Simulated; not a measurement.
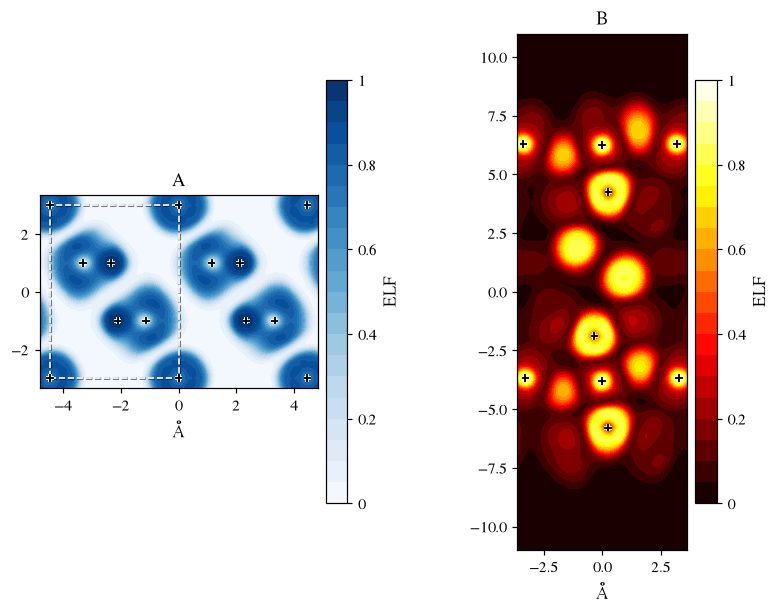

The ELF of 2 systems, each on a plane through atoms (crosses mark nuclei in the plane).

All numbers below come from an electronic-structure code, DFT PBEsol, scalar-relativistic, plane waves, PAW.

System 1: CaH₂O₂, the (110) plane of the conventional cell. Space group P-3m1; changed on purpose from its base cell (volume × 0.88, shape and atoms relaxed); computed pressure about 7 GPa in this cell.

```cif
data_structure
_symmetry_space_group_name_H-M 'P 1'
_symmetry_Int_Tables_number 1
_cell_length_a 3.4552
_cell_length_b 3.4552
_cell_length_c 4.4585
_cell_angle_alpha 90.000
_cell_angle_beta 90.000
_cell_angle_gamma 120.000
_cell_volume 46.10
loop_
_atom_site_label
_atom_site_type_symbol
_atom_site_fract_x
_atom_site_fract_y
_atom_site_fract_z
_atom_site_occupancy
Ca1 Ca 0.00000 0.00000 0.00000 1
H1 H 0.33333 0.66667 0.52602 1
H2 H 0.66667 0.33333 0.47398 1
O1 O 0.33333 0.66667 0.74472 1
O2 O 0.66667 0.33333 0.25528 1
```

System 2: CuO (slab), the (11̄0) plane of the calculation cell, a cut from vacuum to vacuum. Computed without spin polarisation.

```
CELL_PARAMETERS angstrom
2.89411 0.00000 0.00000
-0.01099 5.85667 0.00000
0.00000 0.00000 28.83952
ATOMIC_POSITIONS crystal
O 0.49264 0.54732 0.26436
Cu 0.99204 0.36074 0.28155
Cu 0.49205 0.84295 0.28345
O 0.49140 0.15579 0.29952
O 0.49068 0.79337 0.35309
Cu 0.99005 0.60678 0.37245
Cu 0.49017 0.10567 0.36780
O 0.48936 0.41165 0.39057
O 0.48917 0.04489 0.43464
Cu 0.98849 0.85605 0.45660
Cu 0.48842 0.35359 0.45659
O 0.48783 0.66535 0.47801
O 0.48733 0.28769 0.52199
Cu 0.98666 0.09699 0.54340
Cu 0.48673 0.59945 0.54341
O 0.48599 0.90815 0.56536
O 0.48579 0.54139 0.60943
Cu 0.98510 0.34626 0.62755
Cu 0.48498 0.84737 0.63220
O 0.48447 0.15967 0.64691
O 0.48375 0.79725 0.70048
Cu 0.98312 0.59230 0.71845
Cu 0.48310 0.11009 0.71655
O 0.48251 0.40572 0.73564
```

> Match each panel to its system.

Panel A is system 1, CaH₂O₂: the plane holds Ca, H and O. O–H (0.98 Å): the ELF climbs to about 1 towards the hydrogen, as it does in any bond to H (a covalent bond by its length). Panel B is system 2, CuO: the plane holds O and Cu.

Wall time of the runs: PBEsol fixed-volume relaxation (5 atoms), 6 s; PBEsol relaxation (24 atoms), 12 min. They ran on 2 threads of Intel Xeon 6975P-C (Granite Rapids). Launch command: `dft run input.yaml --threads 2 --pin off --max-ram 5120MiB --backend cpu --events-out ev --progress --plain --runs-dir out`. The times give a sense of scale, and aren't a controlled comparison. The hosts were shared, so the times are rough. The program was a development build.
